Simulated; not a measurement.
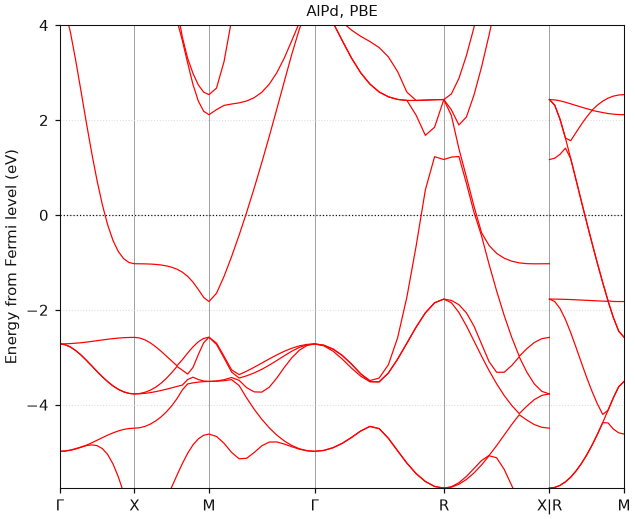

Figure made from data computed with an electronic-structure code.

Band structure. Energies are counted from the Fermi level.

### Which Bravais lattice do the labels of the path belong to?

A simple cubic lattice: the path Γ–X–M–Γ–R–X|R–M runs through the special points of its Brillouin zone.

Input of the run:

```
crystal:
  lattice:
    - [3.0765591434, 0.0, 0.0]
    - [0.0, 3.0765591434, 0.0]
    - [0.0, 0.0, 3.0765591434]
  atoms:
    - { symbol: Al, position: [0.0, 0.0, 0.0] }
    - { symbol: Pd, position: [0.5, 0.5, 0.5] }
basis:
  ecutwfc: 420
kpoints:
  mp_grid: { grid: [14, 14, 14] }
  band_path:
    path:
      - [[0.0, 0.0, 0.0], [0.0, 0.5, 0.0], [0.5, 0.5, 0.0], [0.0, 0.0, 0.0], [0.5, 0.5, 0.5], [0.0, 0.5, 0.0]]
      - [[0.5, 0.5, 0.5], [0.5, 0.5, 0.0]]
    npoints: 14
hamiltonian:
  xc: pbe
scf:
  occupations: { method: gaussian, width: 0.1 }
output:
  forces: true
  stress: true
  eigenvalues: true
  populations: true
  dos: { projected: true, de: 0.02, nscf_kmesh: { grid: [21, 21, 21] } }
  bader: true
```

### Does this material conduct, going by its bands?

A metal: 2 bands cross the Fermi level along this path.

### On which lines of the path do bands cross the Fermi level?

Bands cross the Fermi level on Γ–X, M–Γ, Γ–R, R–X and R–M, and not on X–M.

Run time: a run of the PBE single point behind this (2 atoms in its input) took 19 s of wall time on one thread of Arm Neoverse V2. Command: `dft run input.yaml --threads 1 --pin off --max-ram 2560MiB --backend cpu --events-out ev --progress --plain --runs-dir out`. The host was shared, and the program was a development build.
